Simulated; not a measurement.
Run report: Pd, single-point calculation (part 2 of 2)

The same run, continued: Pd (slab, 12 atoms in the cell); DFT PBE, scalar-relativistic, plane waves, PAW, no spin polarisation; cutoff 420 eV, 9×9×1 k-mesh, Gaussian smearing of 0.1 eV. The structure derives from an entry of the Crystallography Open Database. It belongs to a series of runs on one base structure; here: the film alone at its places in the stack.

Geometry of the input (Å; fractional positions):
```
5.5745  0.0000  0.0000
-2.7872  4.8276  0.0000
0.0000  0.0000  30.7336
Pd 0.4987  0.8319  0.5983
Pd -0.0001  0.8347  0.5983
Pd 0.5015  0.3335  0.5983
Pd -0.0000  0.3333  0.6022
Pd 0.3333  0.0000  0.6740
Pd 0.8323  -0.0026  0.6751
Pd 0.3360  0.5016  0.6751
Pd 0.8317  0.5010  0.6751
Pd 0.1670  0.1670  0.7495
Pd 0.6666  0.1663  0.7495
Pd 0.1664  0.6667  0.7495
Pd 0.6667  0.6667  0.7501
```

Output, continued
```
  k-point 0: bands = ["-83.8333", "-83.8056", "-83.8056", "-83.7865", "-83.5343", "-83.4889", "-83.4623", "-83.4540", "-83.4540", "-83.4382", "-83.4170", "-83.4170", "-49.7072", "-49.6935", "-49.6935", "-49.5594", "-49.5462", "-49.5462", "-49.5176", "-49.4916", "-49.4860", "-49.4860", "-49.4452", "-49.4452", "-49.4235", "-49.4183", "-49.4183", "-49.4041", "-49.4041", "-49.3806", "-49.2357", "-49.2357", "-49.2330", "-49.2330", "-49.2306", "-49.2001", "-49.1657", "-49.1657", "-49.1444", "-49.1444", "-49.0862", "-49.0249", "-49.0036", "-48.9943", "-48.9943", "-48.9669", "-48.9483", "-48.9483", "-5.9021", "-4.6274", "-4.5445", "-4.4717", "-4.4717", "-4.4637", "-4.2846", "-4.2644", "-4.2644", "-4.0490", "-4.0490", "-4.0322", "-3.9189", "-3.9189", "-3.9064", "-2.8782", "-2.8782", "-2.8536", "-2.6195", "-2.6046", "-2.6046", "-2.4698", "-2.3603", "-2.3603", "-2.1482", "-2.1482", "-2.0172", "-2.0172", "-1.9511", "-1.9511", "-1.9500", "-1.9180", "-1.3488", "-1.2815", "-1.2815", "-0.8931", "-0.8931", "-0.8736", "-0.8736", "-0.8454", "-0.7332", "-0.7332", "-0.7296", "-0.4080", "-0.4080", "-0.0888", "-0.0752", "-0.0752", "-0.0293", "0.0058", "0.0058", "0.0273", "0.0273", "0.2048", "0.2048", "0.2049", "0.2343", "0.4053", "0.4053", "0.4251", "0.4401", "0.4401", "0.4608", "1.6527", "2.3040", "2.3040", "2.3118", "3.6093", "3.6180", "3.6180", "3.8659", "3.9047", "3.9047", "5.1579", "5.3185", "5.5347", "6.0648", "6.4930", "7.1727", "7.1727", "7.1852", "7.3422"]
  k-point 1: bands = ["-83.8324", "-83.8063", "-83.8056", "-83.7867", "-83.5342", "-83.4880", "-83.4626", "-83.4545", "-83.4540", "-83.4377", "-83.4176", "-83.4170", "-49.7016", "-49.6888", "-49.6865", "-49.5580", "-49.5449", "-49.5448", "-49.5160", "-49.4954", "-49.4905", "-49.4850", "-49.4410", "-49.4385", "-49.4264", "-49.4202", "-49.4181", "-49.4018", "-49.4003", "-49.3767", "-49.2403", "-49.2379", "-49.2370", "-49.2341", "-49.2303", "-49.2023", "-49.1739", "-49.1678", "-49.1523", "-49.1463", "-49.0857", "-49.0242", "-49.0037", "-48.9948", "-48.9943", "-48.9665", "-48.9488", "-48.9483", "-5.8065", "-4.5350", "-4.4712", "-4.4335", "-4.4031", "-4.3946", "-4.2449", "-4.2163", "-4.2036", "-4.0150", "-4.0115", "-3.9969", "-3.8743", "-3.8431", "-3.8315", "-2.8727", "-2.8623", "-2.8367", "-2.5896", "-2.5718", "-2.5703", "-2.4634", "-2.4182", "-2.3014", "-2.2517", "-2.1010", "-2.0434", "-2.0027", "-1.9788", "-1.9570", "-1.9254", "-1.9165", "-1.3999", "-1.3412", "-1.3332", "-0.9670", "-0.9477", "-0.9109", "-0.9025", "-0.8598", "-0.7928", "-0.7608", "-0.7566", "-0.6096", "-0.4108", "-0.1893", "-0.1422", "-0.1356", "-0.0966", "-0.0717", "-0.0412", "-0.0339", "0.0292", "0.0465", "0.0524", "0.1333", "0.2434", "0.2581", "0.3222", "0.3234", "0.3411", "0.3623", "0.4995", "1.6712", "1.9693", "2.4053", "2.4114", "2.6950", "3.4157", "3.4200", "4.3783", "4.4173", "4.4766", "5.2344", "5.4033", "5.6125", "6.1480", "6.5675", "7.2548", "7.2553", "7.2954", "7.3967"]
  k-point 2: bands = ["-83.8299", "-83.8082", "-83.8056", "-83.7873", "-83.5338", "-83.4856", "-83.4636", "-83.4560", "-83.4540", "-83.4364", "-83.4193", "-83.4170", "-49.6876", "-49.6756", "-49.6648", "-49.5541", "-49.5422", "-49.5419", "-49.5124", "-49.5079", "-49.5028", "-49.4796", "-49.4510", "-49.4306", "-49.4250", "-49.4195", "-49.4024", "-49.3949", "-49.3877", "-49.3646", "-49.2531", "-49.2514", "-49.2485", "-49.2356", "-49.2251", "-49.2061", "-49.1974", "-49.1745", "-49.1736", "-49.1514", "-49.0847", "-49.0222", "-49.0041", "-48.9958", "-48.9940", "-48.9654", "-48.9504", "-48.9483", "-5.5311", "-4.3520", "-4.2812", "-4.2465", "-4.2078", "-4.1951", "-4.1610", "-4.0604", "-4.0343", "-3.9156", "-3.9003", "-3.8861", "-3.7547", "-3.6236", "-3.6091", "-2.8733", "-2.8441", "-2.7781", "-2.5788", "-2.5164", "-2.4969", "-2.4739", "-2.4656", "-2.4037", "-2.1388", "-2.1333", "-2.0934", "-2.0855", "-1.9650", "-1.9556", "-1.8677", "-1.7798", "-1.5758", "-1.5258", "-1.5193", "-1.1535", "-1.1237", "-1.0741", "-0.9773", "-0.9633", "-0.8965", "-0.8727", "-0.8548", "-0.8446", "-0.5435", "-0.5226", "-0.4265", "-0.4187", "-0.3307", "-0.2886", "-0.2747", "-0.2029", "-0.1887", "-0.1642", "-0.0313", "0.0090", "0.0108", "0.0432", "0.0955", "0.1740", "0.2401", "0.2416", "0.5494", "0.9787", "1.6203", "2.5449", "2.5516", "2.6550", "3.4494", "3.4578", "4.1556", "5.0533", "5.1006", "5.4628", "5.6575", "5.8456", "6.3976", "6.7904", "7.1674", "7.3913", "7.3943", "7.6862"]
  k-point 14: bands = ["-83.8186", "-83.8162", "-83.8082", "-83.7881", "-83.5329", "-83.4763", "-83.4655", "-83.4654", "-83.4520", "-83.4286", "-83.4285", "-83.4166", "-49.6218", "-49.6175", "-49.5848", "-49.5821", "-49.5775", "-49.5380", "-49.5345", "-49.5343", "-49.5051", "-49.4799", "-49.4721", "-49.4719", "-49.3725", "-49.3715", "-49.3569", "-49.3415", "-49.3212", "-49.3204", "-49.3175", "-49.3015", "-49.2974", "-49.2882", "-49.2224", "-49.2222", "-49.2172", "-49.2091", "-49.2086", "-49.1852", "-49.0823", "-49.0157", "-49.0037", "-49.0027", "-48.9922", "-48.9588", "-48.9582", "-48.9480", "-4.0464", "-4.0433", "-4.0190", "-3.5259", "-3.5018", "-3.4978", "-3.4390", "-3.4280", "-3.3859", "-3.3402", "-3.3299", "-3.3013", "-3.2693", "-3.2599", "-3.2510", "-2.9259", "-2.9036", "-2.7380", "-2.7314", "-2.7277", "-2.6269", "-2.6255", "-2.6140", "-2.4519", "-2.3834", "-2.3752", "-2.3670", "-2.3610", "-2.2599", "-2.2508", "-2.0418", "-2.0185", "-1.9806", "-1.9442", "-1.7777", "-1.7649", "-1.7630", "-1.7552", "-1.7271", "-1.7183", "-1.2071", "-1.1872", "-1.1543", "-1.0629", "-1.0464", "-0.8941", "-0.8489", "-0.8485", "-0.7197", "-0.7050", "-0.6831", "-0.3519", "-0.3161", "-0.2947", "-0.2177", "-0.2111", "-0.1423", "-0.1166", "-0.1134", "-0.0697", "-0.0286", "-0.0147", "0.0160", "0.5721", "0.5961", "0.6249", "2.9766", "2.9814", "2.9897", "5.4873", "5.4998", "5.5753", "6.5651", "6.5664", "6.7443", "7.1785", "7.1794", "7.1837", "7.4266", "7.5802", "7.5819", "7.5820"]
```

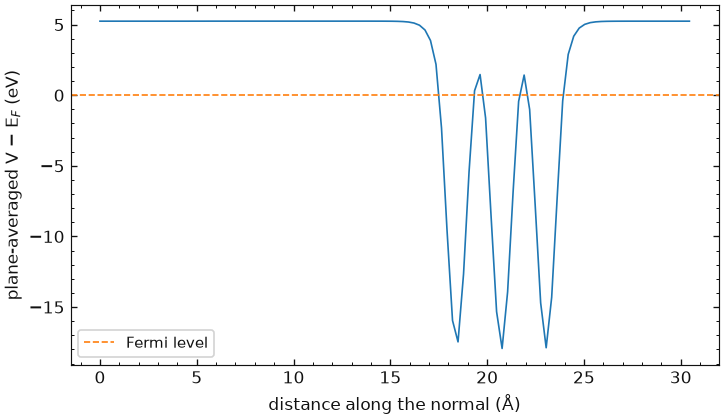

Figure 1. Plane average of the electrostatic potential energy of an electron across the cell, from the Fermi level. The vacuum level lies 5.24 eV above the Fermi level.

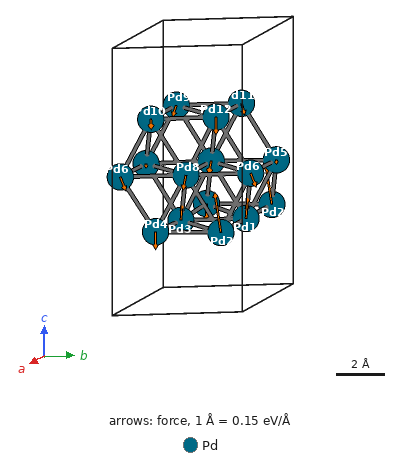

Figure 2. Forces on the atoms as orange arrows (ball-and-stick view of the cell of the calculation, with the vacuum cut short, seen slightly off an axis; atoms are numbered from 1 in the order of the input). The largest act on Pd1, Pd2, Pd3 (0.27 eV/Å); Pd4, Pd12 (0.12 eV/Å); Pd6, Pd7, Pd8 (0.10 eV/Å); Pd9, Pd10, Pd11 (0.08 eV/Å). The geometry is not a stationary point of this energy.

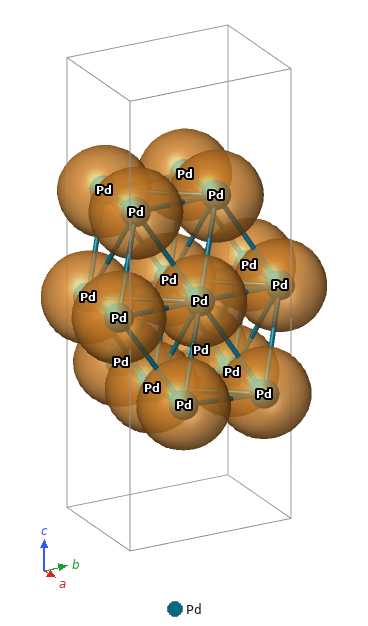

Figure 3. Isosurface of the valence pseudo-density at 0.4 e/Å³ (orange), seen slightly off an axis. Sticks mark near contacts. At this value the density breaks into separate islands; it holds about 85 % of the electrons treated as valence (semicore included). It is pinched off along the Pd–Pd (2.77 Å), Pd–Pd (2.81 Å) and Pd–Pd (2.86 Å) contacts. On the grid the lowest density along these lines, outside the cores, is 0.29 e/Å³ (Pd–Pd, 2.77 Å), 0.26 e/Å³ (Pd–Pd, 2.81 Å) and 0.25 e/Å³ (Pd–Pd, 2.86 Å). The plotted fields are those of the smooth pseudo-waves, so they aren't physical inside the PAW spheres.

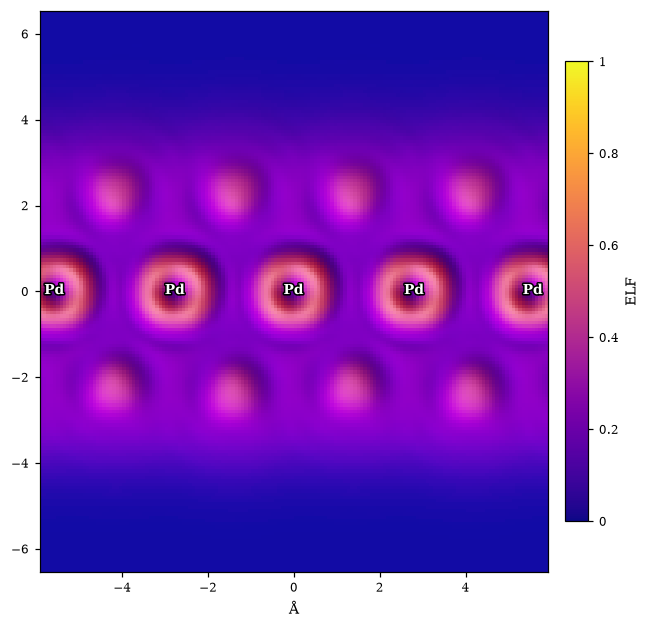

Figure 4. Electron localisation function on the (100) plane of the calculation cell, a cut from vacuum to vacuum. Atoms in the plane: Pd. Pd–Pd (2.77 Å): the ELF is about 0.20 at the midpoint; no shared electron pair. Pd–Pd (2.81 Å): the ELF is about 0.20 at the midpoint; no shared electron pair. The strong features right at Pd lie inside the PAW spheres (semicore, d or f shells) and say nothing about bonding.

Results in brief

| quantity | value |
| --- | --- |
| outcome | converged |
| electrons treated | 216 |
| free energy | −83669.6190 eV |
| work function, top face | 5.24 eV |
| work function, bottom face | 5.25 eV |
| Fermi energy | 0.104 eV |
| gap on the k-point mesh | none (metallic) |
| work function (upper face) | 5.24 eV |
| largest force (length of the vector) | 0.272 eV/Å |
| hardware | 8 threads of AMD EPYC (Zen 5), 64 GiB of memory available, shared host |
| wall time | 11 s (CPU time 87 s) |
| peak memory | 4.1 GiB |

The program warns: the exchange-correlation potential is rough where the density is thin.
